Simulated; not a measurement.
Run report: C8HF, single-point calculation

- system: C8HF (slab, 10 atoms in the cell)
- method: DFT PBE+D3(BJ), scalar-relativistic, plane waves, PAW, PAW set soft_1, no spin polarisation

The structure derives from an entry of the Crystallography Open Database. Figures and captions count atoms from 1; the log counts them from 0 in places.

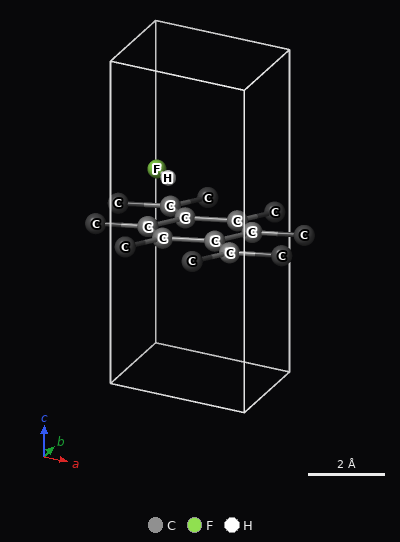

Fig. 1: The input geometry (ball-and-stick view of the cell of the calculation, with the vacuum cut short, seen slightly off an axis; neighbours outside the cell are drawn fainter). An atom can appear more than once, as a periodic image. Near neighbours in the periodic cell (some may lie outside the picture): C has 3 C at 1.42 Å; F has 1 H at 1.10 Å; H has 1 F at 1.10 Å.

## Input
```yaml
crystal:
  lattice:
    - [4.9313048826, -1.0e-10, 0.0]
    - [-2.4656524413, 4.2706353022, 0.0]
    - [0.0, 0.0, 18.0000331944]
  atoms:
    - { symbol: C, position: [0.3333333333, 0.1666666667, 0.2222236565] }
    - { symbol: C, position: [0.3333333333, 0.6666666667, 0.2222236565] }
    - { symbol: C, position: [0.8333333333, 0.1666666667, 0.2222236565] }
    - { symbol: C, position: [0.8333333333, 0.6666666667, 0.2222236565] }
    - { symbol: C, position: [0.1666666667, 0.3333333333, 0.2222218124] }
    - { symbol: C, position: [0.1666666667, 0.8333333333, 0.2222218124] }
    - { symbol: C, position: [0.6666666667, 0.3333333333, 0.2222218124] }
    - { symbol: C, position: [0.6666666667, 0.8333333333, 0.2222218124] }
    - { symbol: F, position: [0.2689986429, 0.2310013571, 0.320001254] }
    - { symbol: H, position: [0.3976680237, 0.1023319763, 0.320001254] }
basis:
  ecutwfc: 420
kpoints:
  mp_grid: { grid: [6, 6, 1] }
hamiltonian:
  xc: pbe
  pseudopotentials: { kind: paw, paw: { folder: soft_1 } }
  dispersion: d3bj
scf:
  occupations: { method: gaussian, width: 0.1 }
output:
  forces: true
  eigenvalues: true
  write_density: true
  write_potential: true
  elf: true
  volumetric_format: npy
efield:
  axis: 3
  dipole_correction: true
  ramp_width: 0.04
```

Run on 1 thread of Intel Xeon (Granite Rapids), 32 GiB of memory available, shared host.

Command:
```bash
dft run input.yaml --threads 1 --pin off --max-ram 3072MiB --backend cpu --events-out ev --progress --plain --runs-dir out
```

## What the program printed
```
Engine: dft, x86_64-unknown-linux-gnu
Pseudopotentials: kind: paw
Pseudopotential: C, paw, valence charge 4, recommended cutoff 420 eV (normal), [file]
Pseudopotential: F, paw, valence charge 7, recommended cutoff 420 eV (normal), [file]
Pseudopotential: H, paw, valence charge 1, recommended cutoff 420 eV (normal), [file]
Functional definition: PBE
  parameter kappa = 0.804
  parameter beta = 0.06672455060314922
  exchange = pbe_x(kappa = kappa, mu = beta*pi^2/3)
  correlation = pbe_c(beta = beta)
Crystal: 10 atoms, lattice volume = 379.077 Å³
Basis set: ecut = 420 eV, 7375 PW (Γ), exchange–correlation on 72×72×250 points (8 copies of the dense FFT grid, shifted against one another)
Bands: 30, of which v1, the nominal top of the filled ones, is band 20 counted from 1 (19 counted from 0)
Symmetry: 2 space group operations
Space group: Cm (ITA 8), of the structure as read, at distance tolerance 7.2e-5 Å
k-points: 13 of 36 (time reversal used)
Non-local potential: C, projectors of the file, l = 0: 2, l = 1: 2, l = 2: 1
Non-local potential: F, projectors of the file, l = 0: 2, l = 1: 2, l = 2: 1
Non-local potential: H, projectors of the file, l = 0: 2, l = 1: 1
PAW form: soft (Blöchl's): semilocal exchange-correlation on the pseudo side does not see the compensation charge
PAW one-centre angular grid: C, 110 points (default); XC on 64 Gauss nodes
PAW one-centre angular grid: F, 110 points (default); XC on 64 Gauss nodes
PAW one-centre angular grid: H, 110 points (default); XC on 64 Gauss nodes
Initial density: superposition of atomic densities (neutral atoms: chi_scale 0, normalization atom)
Initial wavefunctions: pseudopotential atomic-orbital guess
Functional: x = pbe(κ = 0.804, μ = 0.2195149727645171), c = pbe(β = 0.06672455060314922)
SCF iter   1: F=—  HF=-2834.773945 eV  |F-HF|=—  |Δ(HF+E_count)|=         —  Δρ=6.03e-2  dr2=1.30e1  ethr=3.10e-3  p=-0.000 e·Å  D=-7.67e-7 V/Å  ΔV_dip=0.00 eV  dr2_dipole=2.75e-2  V_vac-E_F(+/−)=7.92/7.92 eV  ⟨swp⟩=9.3  Hψ=2355  notcnv=0  defer=12
efield: sawtooth ramp at fractional position 0.7511 (placed from the atoms, in the widest stretch of the axis that holds none; the zero of the levels goes with the place), width 0.0400; the density the first Hamiltonian is built on has a dipole p = -0.000 e·Å; the dipole correction subtracts the counter field D = -7.67e-7 V/Å, which shifts the + side's vacuum level by +0.00 eV against the − side's; the planar-averaged density in the ramp window peaks in size at 4.1e-7 e/Å³
preconditioner: auto → Resta (q_TF=auto, 1.875 Å⁻¹)  ε∞=1.6  [insulator: Δε(μ)=0.534 eV  Ē_g=15.649 eV  σ=0.100 eV  W_gap=1.00  n_scr=52 (ndim 8)  ℏωp=11.8 eV  f_vac=0.723  D(μ)=0.00/eV (n_scr^D=0)  ε∞_Penn≈1.6  vacuum switching on, ρ_ref=1.8e-2 e/Å³]
SCF iter   2: F=—  HF=-2829.909144 eV  |F-HF|=—  |Δ(HF+E_count)|=    4.86e0  Δρ=2.52e-2  dr2=1.70e0  ethr=3.10e-3  p=0.113 e·Å  D=5.38e-2 V/Å  ΔV_dip=-0.97 eV  dr2_dipole=2.19e-4  V_vac-E_F(+/−)=4.72/5.69 eV  ⟨swp⟩=4.2  Hψ=1068  notcnv=0  defer=64
SCF iter   3: F=—  HF=-2829.397050 eV  |F-HF|=—  |Δ(HF+E_count)|=   5.12e-1  Δρ=1.11e-2  dr2=3.10e-1  ethr=3.10e-3  p=0.077 e·Å  D=3.67e-2 V/Å  ΔV_dip=-0.66 eV  dr2_dipole=5.64e-4  V_vac-E_F(+/−)=3.60/4.26 eV  ⟨swp⟩=3.0  Hψ=876  notcnv=0  defer=49
SCF iter   4: F=—  HF=-2829.321283 eV  |F-HF|=—  |Δ(HF+E_count)|=   7.58e-2  Δρ=3.55e-3  dr2=2.04e-2  ethr=7.76e-4  p=0.066 e·Å  D=3.13e-2 V/Å  ΔV_dip=-0.56 eV  dr2_dipole=3.68e-5  V_vac-E_F(+/−)=3.59/4.15 eV  ⟨swp⟩=2.0  Hψ=800  notcnv=0  defer=49
SCF iter   5: F=—  HF=-2829.321399 eV  |F-HF|=—  |Δ(HF+E_count)|=   1.16e-4  Δρ=1.12e-3  dr2=4.96e-3  ethr=5.11e-5  p=0.070 e·Å  D=3.32e-2 V/Å  ΔV_dip=-0.60 eV  dr2_dipole=1.35e-4  V_vac-E_F(+/−)=3.60/4.20 eV  ⟨swp⟩=2.2  Hψ=680  notcnv=0  defer=46
SCF iter   6: F=—  HF=-2829.320728 eV  |F-HF|=—  |Δ(HF+E_count)|=   6.71e-4  Δρ=2.01e-4  dr2=1.10e-4  ethr=1.24e-5  p=0.062 e·Å  D=2.98e-2 V/Å  ΔV_dip=-0.54 eV  dr2_dipole=3.42e-8  V_vac-E_F(+/−)=3.63/4.17 eV  ⟨swp⟩=2.0  Hψ=528  notcnv=0  defer=46
SCF iter   7: F=—  HF=-2829.320782 eV  |F-HF|=—  |Δ(HF+E_count)|=   5.36e-5  Δρ=7.11e-5  dr2=1.30e-5  ethr=2.74e-7  p=0.062 e·Å  D=2.98e-2 V/Å  ΔV_dip=-0.54 eV  dr2_dipole=5.36e-7  V_vac-E_F(+/−)=3.62/4.16 eV  ⟨swp⟩=2.1  Hψ=577  notcnv=0  defer=46
SCF iter   8: F=—  HF=-2829.320760 eV  |F-HF|=—  |Δ(HF+E_count)|=   2.18e-5  Δρ=1.88e-5  dr2=1.20e-6  ethr=3.26e-8  p=0.063 e·Å  D=3.02e-2 V/Å  ΔV_dip=-0.54 eV  dr2_dipole=7.37e-8  V_vac-E_F(+/−)=3.62/4.16 eV  ⟨swp⟩=2.0  Hψ=624  notcnv=0  defer=46
SCF iter   9: F=—  HF=-2829.320760 eV  |F-HF|=—  |Δ(HF+E_count)|=   1.01e-7  Δρ=6.39e-6  dr2=1.22e-7  ethr=3.01e-9  p=0.063 e·Å  D=3.01e-2 V/Å  ΔV_dip=-0.54 eV  dr2_dipole=1.49e-11  V_vac-E_F(+/−)=3.62/4.16 eV  ⟨swp⟩=2.0  Hψ=571  notcnv=0  defer=46
SCF iter  10: F=-2829.320760 eV  HF=-2829.320760 eV  |F-HF|=1.51e-8  |Δ(HF+E_count)|=   4.64e-8  Δρ=2.50e-6  dr2=2.78e-8  ethr=2.50e-10  p=0.063 e·Å  D=3.01e-2 V/Å  ΔV_dip=-0.54 eV  dr2_dipole=7.70e-10  V_vac-E_F(+/−)=3.62/4.16 eV  ⟨swp⟩=26.8  Hψ=3724  notcnv=0
SCF 1 converged in 10 iterations: F = -2829.320760 eV  dr2 = 2.78e-8
  greatest PAW one-centre occupation: 0.939 electrons in one spin orbital (limit 2), on the F atom at site 8 (counted from 0), in its partial waves of l = 0
```

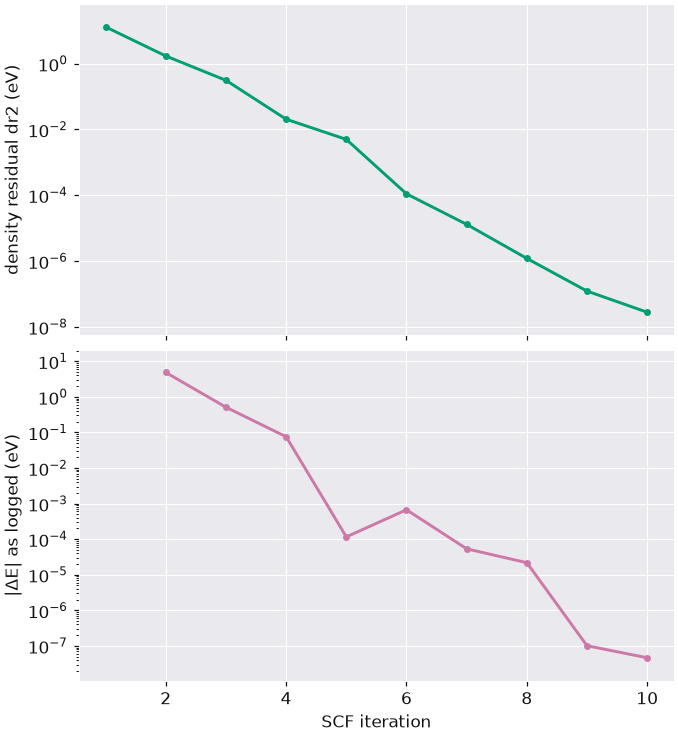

Fig. 2: Convergence of the self-consistent field: density residual dr2 and size of the energy change against the SCF iteration. The residual falls at every step.

```
WARN: The output density's exchange-correlation potential varies sharply where the density is thin. Do not read a vacuum level from v_tot or v_xc, or from such a field of the output density. On a cell that repeats whose density bears no net charge and no dipole along the vacuum's axis use v_es (v_loc + v_h of the components); under efield.dipole_correction with no amplitude use v_es + v_field, which holds any external_charges[].barrier, or the levels of the report's work_function block, which leave it out; under a non-zero efield.amplitude the vacuum is tilted and has no level; on a cell that repeats and bears such a dipole with no correction it is tilted too, and efield.dipole_correction with no amplitude gives each side of its ramp a level where efield: is served; in a cell that repeats whose density bears a net charge (total_charge, or a fill off its count) it is curved and has none; of a slab under crystal.periodic whose density bears no net charge use v_es, which has a level on each side, short of where the two are joined; of another it falls or rises all the way out and has none; of a slab beside external_charges read slab_vacuum_level instead, which it has where they leave it neutral. The grid or the basis barely resolves most such structure, and the values can differ between equally converged runs; as a rule a tighter scf.convergence.dr2_threshold does not remove it. Where the density itself ripples (under the LDA too) a higher basis.ecutwfc lessens it. The files hold the spikes' plane waves up to the density's cutoff. Files: v_tot_of_output_density and the like, and their columns of v_z.tsv (output.write_potential); v_xc_of_output_density and the like, and their columns of v_comp_z.tsv (output.write_potential_components). Measured: with its Gaussian average of σ = 0.25 Å subtracted twice, the exchange-correlation potential is over 0.1 eV at 97 of the grid points where the equally averaged density (valence and model cores) is under 1e-3 e/Å³, and 0.253 eV at the most among them, at an averaged density of 1.8e-7 e/Å³. The input density's (outcome.potential() and, of a run that writes arrays, v_tot and v_xc) is over 0.1 eV, so measured, at 72 points of its own thin density, 0.156 eV at the most. See output.write_potential in the manual, Limitations
SCF converged after 10 iterations
Free energy (F): -2829.320760 eV
Harris-Foulkes:  -2829.320760 eV  (|F-HF|=1.51e-8)
Internal energy: -2829.320717 eV  (E = F + TS)
E sigma→0 (E₀):  -2829.320739 eV
Entropy (-TS):   -0.000043 eV (-0.004 meV/atom)
Fermi energy:    -1.466766 eV
Dipole field:    D = 0.030113 V/Å  (p = 0.063085 e·Å, saw-weighted, corrected)
Work function:   Φ+ = 3.6195 eV   Φ− = 4.1616 eV
Levels:          The Fermi level and band energies are counted from a zero that moves with the ramp; work functions are not
--- Per-component energies (eV) ---
  E_band       = -458.241577
  E_kinetic    = 922.674058
  E_local      = -16401.793252  (includes V_loc(G=0)·N_el)
  E_nonlocal   = 275.824449
  E_hartree    = 7726.952030
  E_xc         = -461.875356
  E_vxc        = -573.406521  (∫ρ·V_xc dr)
  E_paw        = -1006.167588  (= ΣΔE_a)
  E_vpaw       = -136.081443  (= ΣTr[D̂ρ^β])
  E_aug_tail   = 0.000196  (compensation charges beyond the density's cutoff)
  E_efield     = 0.000950  (sawtooth field / dipole correction)
  E_vefield    = 0.637887  (∫n·V_field dr)
  E_ewald      = 6115.881992
  E_disp       = -0.818195  (pairwise vdW)
  E_smearing   = -0.000043  (= −TS)
  E_closure    = 0.000000  (closes the sum)
  Σ components = -2829.320760   (vs F -2829.320760, Δ=0.00e0)
--- Forces (eV/Å), atoms counted from 1 ---
  atom   1  C      0.92277427    -0.53276397    -3.48078354
  atom   2  C      0.19919762    -0.31093367    -0.26895426
  atom   3  C      0.36887526    -0.01704337    -0.26895426
  atom   4  C     -0.09196672     0.05309701    -0.00375813
  atom   5  C     -1.64417605     0.94926548    -2.67485760
  atom   6  C     -0.11263780    -0.33117451    -0.60765772
  atom   7  C      0.23048664     0.26313445    -0.60765772
  atom   8  C      0.10506599    -0.06065988     0.00184439
  atom   9  F      3.53920162    -2.04335901     7.41811790
  atom  10  H     -3.51687435     2.03046835     0.49234459
  max |Σ_I F_I| component: 3.16e-4 eV/Å
--- Band table (eV; the first three rows and the last of 13) ---
  k-point 0: bands = ["-27.9546", "-21.2420", "-16.2681", "-16.1403", "-16.0408", "-15.1834", "-15.0726", "-15.0138", "-11.2417", "-10.1430", "-8.4444", "-8.3686", "-8.1532", "-7.7000", "-7.4664", "-4.7947", "-4.7861", "-4.1916", "-3.8990", "-3.1036", "-0.3729", "0.1374", "0.1490", "0.7146", "2.2002", "2.3094", "3.2026", "4.0320", "4.9291", "5.5678"]
  k-point 1: bands = ["-27.9531", "-21.0853", "-17.3825", "-16.5575", "-16.4967", "-14.5096", "-14.4321", "-13.5812", "-11.2514", "-10.0294", "-8.8739", "-8.6878", "-8.1232", "-7.8495", "-7.3836", "-5.4400", "-5.1360", "-4.7094", "-4.0020", "-3.3289", "-0.1126", "0.3806", "0.8559", "1.1775", "2.4192", "2.5069", "3.3479", "4.2336", "4.9885", "5.6899"]
  k-point 2: bands = ["-27.9500", "-20.6152", "-18.7399", "-16.9729", "-16.9086", "-13.3831", "-13.2862", "-11.6857", "-11.1282", "-10.0401", "-9.8225", "-9.5558", "-8.2154", "-7.6216", "-7.1393", "-7.0538", "-5.9774", "-5.6457", "-4.1609", "-3.5226", "0.3927", "0.8779", "1.3008", "2.9664", "3.0785", "3.1861", "3.6951", "4.6743", "4.9948", "5.6522"]
  k-point 12: bands = ["-27.9474", "-19.9039", "-19.7865", "-17.0712", "-17.0320", "-12.7490", "-12.3096", "-11.5337", "-10.8045", "-10.7749", "-9.6044", "-9.1240", "-8.9416", "-8.0722", "-7.2721", "-6.8204", "-6.7056", "-6.3421", "-4.3324", "-3.2623", "0.8154", "0.9830", "1.2542", "3.4794", "3.9596", "4.1344", "4.2116", "4.6478", "4.8020", "5.4660"]
```

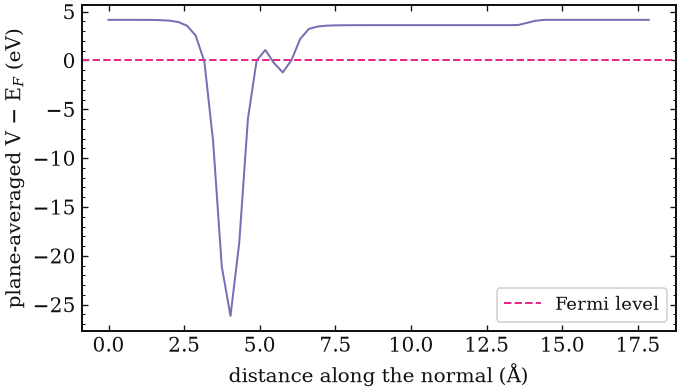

Fig. 3: Plane average of the electrostatic potential energy of an electron across the cell, from the Fermi level. The vacuum level lies 3.62 eV above the Fermi level on the upper side and 4.16 eV on the lower.

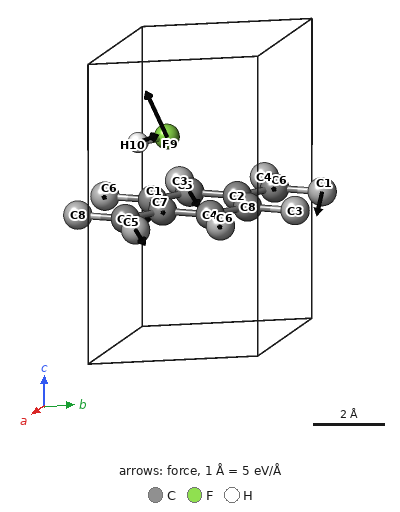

Fig. 4: Forces on the atoms as black arrows (ball-and-stick view of the cell of the calculation, with the vacuum cut short, seen slightly off an axis; neighbours outside the cell are drawn fainter; atoms are numbered from 1 in the order of the input); the smallest are left out. The largest act on F9 (8.47 eV/Å); H10 (4.09 eV/Å); C1 (3.64 eV/Å); C5 (3.28 eV/Å). The geometry is not a stationary point of this energy.

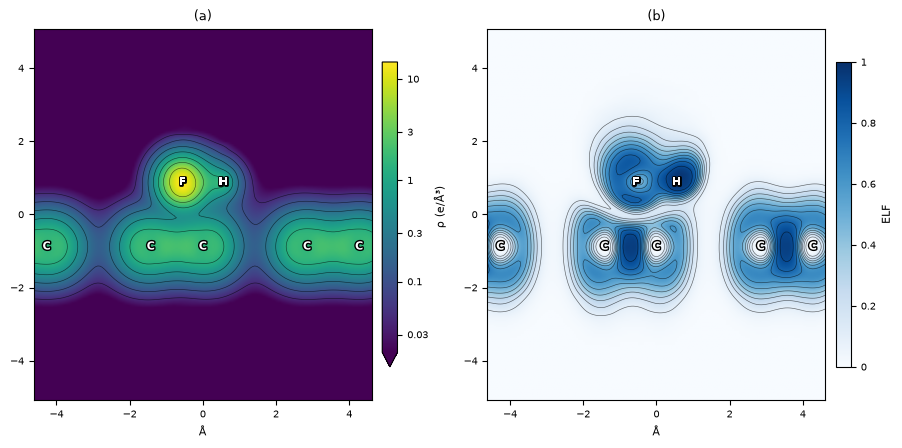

Fig. 5: (a) valence electron density; (b) ELF on the (110) plane of the calculation cell, a cut from vacuum to vacuum. F–H (1.10 Å): ρ at the midpoint is about 3 e/Å³, with its minimum of 1.5 e/Å³ about 0.9 Å from F; the ELF climbs to about 0.95 towards the hydrogen, as it does in any bond to H. The density dies away to nearly zero in the vacuum. The plotted fields are those of the smooth pseudo-waves, so they aren't physical inside the PAW spheres.

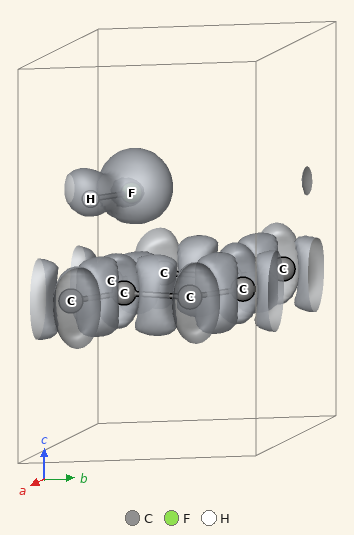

Fig. 6: Isosurface of the electron localisation function at 0.7 (grey), seen slightly off an axis. Only the valence region is drawn (cores and ρ < 0.01 e/Å³ removed). Sticks mark near contacts. The ELF exceeds this value in twelve regions between bonded C–C atoms (shared pairs) and one joined region spread over several atoms (F, H), counted in one cell of 10 atoms.  Values along some short contacts: F–H (1.10 Å): the ELF climbs to about 0.95 towards the hydrogen.

## Key numbers

- outcome: converged
- electrons treated: 40
- free energy: −2829.3208 eV
- vacuum level above the Fermi level, top face: 3.62 eV
- vacuum level above the Fermi level, bottom face: 4.16 eV
- Fermi energy: −1.467 eV
- gap on the k-point mesh: 0.45 eV
- vacuum level above the Fermi level (upper face): 3.62 eV
- largest force (length of the vector): 8.469 eV/Å
- wall time: 8.9 s
- peak memory: 0.52 GiB

## Remarks

The program warns: the exchange-correlation potential is rough where the density is thin.
